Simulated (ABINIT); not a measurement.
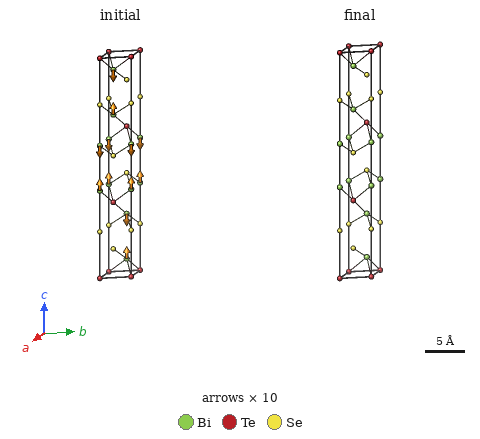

The structure of a crystal of Bi$_{2}$TeSe$_{2}$ (set up in R-3m) before (left) and after (right) a relaxation, at one scale. The orange arrows give the displacements (the part carried along by the change of the cell is left out), magnified 10 times.

Style: ball-and-stick. Shown: the conventional cell (3 times the calculation's cell), slightly off an axis. Lengths and directions refer to the drawn axes.

The run lets cell and atoms move.

Computed with ABINIT 10.8.3, Kohn-Sham DFT of a periodic cell, PBEsol, JTH PAW PBE v2.0.

Input file:
```
# Pseudopotentials
pp_dirpath "./"
pseudos "Bi.GGA_PBE-JTH.xml, Te.GGA_PBE-JTH.xml, Se.GGA_PBE-JTH.xml"

# Structure
acell 3*1.0
rprim
     3.9523621897     2.2818973741    18.3536500310
    -3.9523621897     2.2818973741    18.3536500310
     0.0000000000    -4.5637947482    18.3536500310
ntypat 3
znucl 83 52 34
natom 5
typat 1 1 2 3 3
xred
     0.6019400000     0.6019400000     0.6019400000
     0.3980600000     0.3980600000     0.3980600000
     0.0000000000     0.0000000000     0.0000000000
     0.7884000000     0.7884000000     0.7884000000
     0.2116000000     0.2116000000     0.2116000000
chkprim 0
chksymtnons 0
tolsym 1.0e-6

# Plane-wave basis
ecut 22.0
pawecutdg 44.0
pawxcdev 0

# k points
kptopt 1
ngkpt 6 6 6
nshiftk 1
shiftk 0.0 0.0 0.0

# Exchange and correlation
ixc -116133

# Bands and occupations
nband 29
occopt 3
tsmear 0.05 eV

# SCF cycle
nstep 100
tolvrs 1.0e-9

# Output
iomode 3
prtwf 0
prtden 0
prteig 0
prtebands 0
enunit 1

# Relaxation
ionmov 2
ntime 60
tolmxf 0.0001
optcell 2
dilatmx 1.08
ecutsm 0.5
```

Command:
```bash
mpirun --bind-to none -np 4 abinit run.abi > log 2>&1
```

### Summarise the run.

The run was cut off at its time limit before it had confirmed the relaxation, so the last structure need not be the relaxed one. The largest moves relative to the cell, 0.17 Å, are those of Bi atoms. Se and Te stay in place. The drawn cell changes as follows: a = b 4.183 → 4.201 Å (+0.4 %), c 29.137 → 29.877 Å (+2.5 %); the volume changes by +3.4 %. Some distances before and after: Bi–Te 3.064 → 3.212 Å, Bi–Se 2.931 → 2.870 Å. Among the angles between lasting bonds that change: Te–Bi–Se 176.5° → 171.4°, Te–Bi–Te 86.1° → 81.7°, Bi–Te–Bi 86.1° → 81.7°. The space group stays R-3m (No. 166). The energy falls by 65.0 meV per atom in 9 geometry steps. Largest force component: 1.8 eV/Å at the start, 0.053 eV/Å at the end. Pressure: 1.87 GPa at the start and −0.13 GPa at the end.

Timing: the PBEsol cell relaxation behind this (5 atoms in its input) was stopped at its time limit after 47 min of wall time on 4 MPI ranks of Arm Neoverse V1. The host was shared, so the time is rough.
